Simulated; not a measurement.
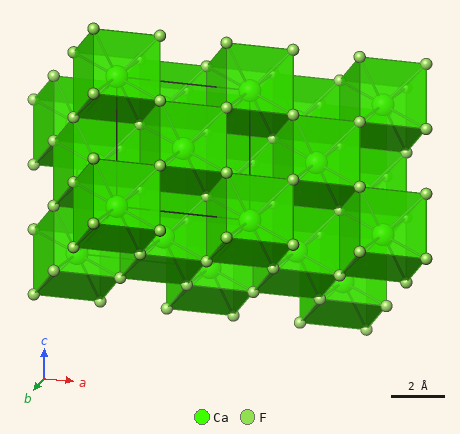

This is the input geometry for a relaxation of crystalline CaF2 (set up in Fm-3m). A polyhedral model of the conventional cell (4 times the calculation's cell), repeated 2 × 1 × 1 with one cell outlined, seen from a free direction. Lengths and directions refer to the drawn axes.

Case: relaxed at 30 GPa.

Method: DFT LDA, scalar-relativistic, plane waves, PAW.

The input:
```yaml
crystal:
  lattice:
    - [0.0, 2.662989027, 2.662989027]
    - [2.662989027, 0.0, 2.662989027]
    - [2.662989027, 2.662989027, 0.0]
  atoms:
    - { symbol: Ca, position: [0.0, 0.0, 0.0] }
    - { symbol: F, position: [0.25, 0.25, 0.25] }
    - { symbol: F, position: [0.75, 0.75, 0.75] }
basis:
  ecutwfc: 420
kpoints:
  mp_grid: { grid: [8, 8, 8] }
hamiltonian:
  xc: lda
scf:
  occupations: { method: fixed }
output:
  forces: true
  stress: true
  eigenvalues: true
relax:
  adjacent_minimum: "off"
  f_tol: 0.001
  max_steps: 60
  cell: { stress_tol: 0.02, p_target: 30.0 }
```

Launched with:
```bash
dft run input.yaml --threads 1 --pin off --max-ram 3072MiB --backend cpu --events-out ev --progress --plain --runs-dir out
```

### Predict the outcome.

No atom moves by more than 0.005 Å relative to the cell. The drawn cell changes as follows: a = b = c 5.326 → 4.996 Å (−6.2 %); the volume changes by −17.4 %. Some distances before and after: Ca1–F2 2.306 → 2.164 Å. The space group stays Fm-3m (No. 225). Over 7 accepted moves (10 points after the start) the energy rises by 0.517 eV per cell of the calculation. With the target pressure of 30 GPa, the enthalpy E + pV changes by −0.717 eV per cell of the calculation. All forces vanish by symmetry, so only the cell relaxes. Pressure: 0.00 GPa at the start and 30.00 GPa at the end. The SCF was repeated 3 times at an unchanged geometry on a basis and grid sized afresh for the cell, which shifted the energy by 14.0 meV per cell of the calculation at most. Cost: 11 s on 1 thread of Arm Neoverse V1, with other jobs on the host, peak memory 0.28 GiB.

The end point in the same view:

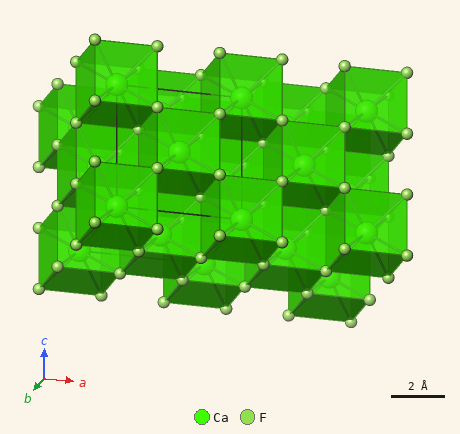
